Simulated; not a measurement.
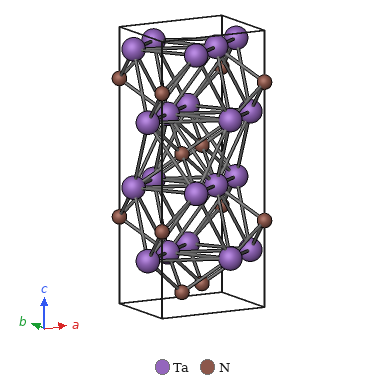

System: Ta₂N, space group P-31m (No. 162). The picture shows the cell.

The given structure:
```
CELL_PARAMETERS angstrom
-5.26410 0.00000 0.00000
-2.63205 -4.55884 0.00000
0.00000 0.00000 9.82520
ATOMIC_POSITIONS crystal
Ta 0.00000 0.33320 0.18960
Ta 0.00000 0.33320 0.68960
Ta 0.33320 0.66680 0.18960
Ta 0.33320 0.66680 0.68960
Ta 0.66680 0.00000 0.18960
Ta 0.66680 0.00000 0.68960
Ta 0.00000 0.66680 0.93680
Ta 0.00000 0.66680 0.43680
Ta 0.66680 0.33320 0.93680
Ta 0.66680 0.33320 0.43680
Ta 0.33320 0.00000 0.93680
Ta 0.33320 0.00000 0.43680
N 0.66667 0.66667 0.06320
N 0.66667 0.66667 0.56320
N 0.33333 0.33333 0.06320
N 0.33333 0.33333 0.56320
N 0.00000 0.00000 0.31320
N 0.00000 0.00000 0.81320
```

Computed with an electronic-structure code: rigid slide of a crystal across a plane by tilting cell vector c, one fault a cell, unrelaxed, by plane-wave density functional theory with PAW datasets, free energies less that of the undisturbed cell; scalar-relativistic. Level: PBEsol, no spin polarisation.

| setting | value |
| --- | --- |
| wave cutoff | 420 eV |
| k mesh | 9×9×4 |
| occupations | Gaussian |
| smearing width | 0.15 eV |
| k shift | (0, 0, 0) (mesh steps) |
| start | relaxed |
| height of the cut | 0 (fraction of cell vector c) |
| slip vector | (1, 0) (multiples of cell vectors a and b) |

Predict the fault energy and shear traction against slip. The slip takes the values 0.0, 0.2, 0.4, 0.6.

The highest fault energy among the points, a lower bound to the barrier to rigid slip along this vector, is 21800 mJ/m² at slip 0.4; no local minimum, hence no metastable fault, shows among the points. The shear traction goes from 0 GPa at slip 0.0 to −36 GPa at 0.6, not monotonically, with a high of 266 GPa at 0.2 and a low of −243 GPa at 0.4.

```csv
slip (fraction of the slip vector),fault energy (mJ/m²),shear traction (GPa)
0.0,0.0,0
0.2,12224.2,266
0.4,21838.6,-243
0.6,3890.9,-36
```

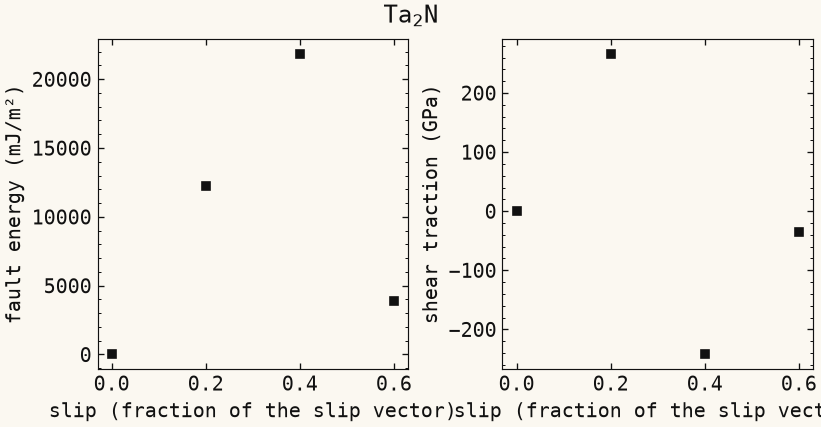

Caveats: atoms far too close at some points of the scan.

Cost: 4 of the runs behind this (PBEsol single point; inputs of 18 atoms) took 28 s to 1.8 min of wall time each, on 2 threads of Intel Xeon Platinum 8375C (Ice Lake). Launch command: `dft run input.yaml --threads 2 --pin off --max-ram 5120MiB --backend cpu --events-out ev --progress --plain --runs-dir out`. The hosts were shared, so the times are rough. The program was a development build.
